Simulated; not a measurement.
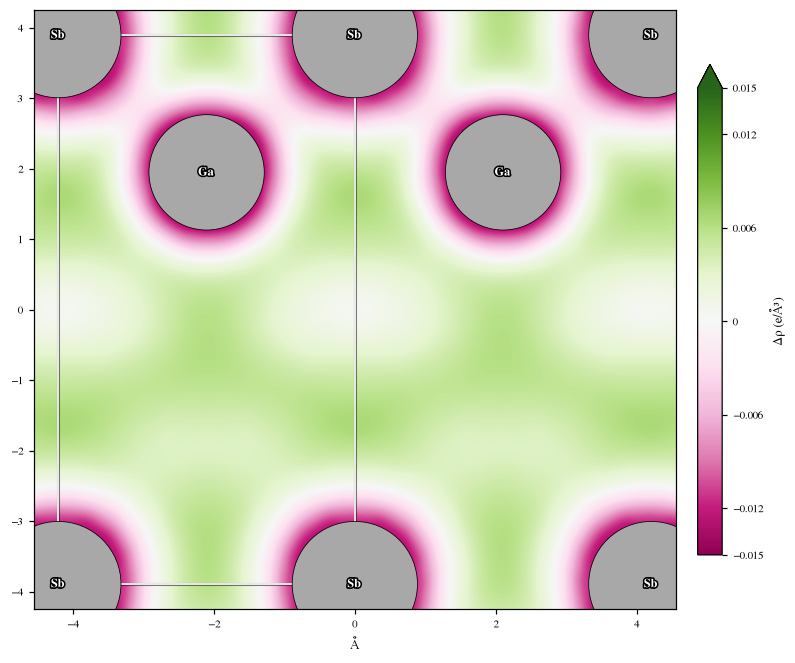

GaSb. Difference of the valence pseudo-densities of two functionals at the same geometry, on the (110) plane of the calculation cell: HSESOL less B3LYP.

Space group I-4m2; a cell that goes back to a database of computed crystals (as listed there, or changed since), not necessarily the ambient phase.

Both computed with an electronic-structure code (plane waves, PAW), on the same k-point mesh. Grey discs cover the atomic cores.

Question: Where does the change of functional move the electrons?

Answer: Against B3LYP, HSESOL gives less density around Sb (−0.008 e/Å³ on average at 1.0 Å from the nucleus), less density around Ga (−0.008 e/Å³ on average at 1.0 Å from the nucleus) and more density in the space between the atoms (+0.004 e/Å³ on average).

Of two timed runs behind this (inputs of 2 atoms), the shorter needed 25 s of wall time and the longer 50 s, on one NVIDIA H100 GPU, with 2 threads of AMD EPYC 7R13 (Zen 3). The hosts were shared, and the program was a development build.
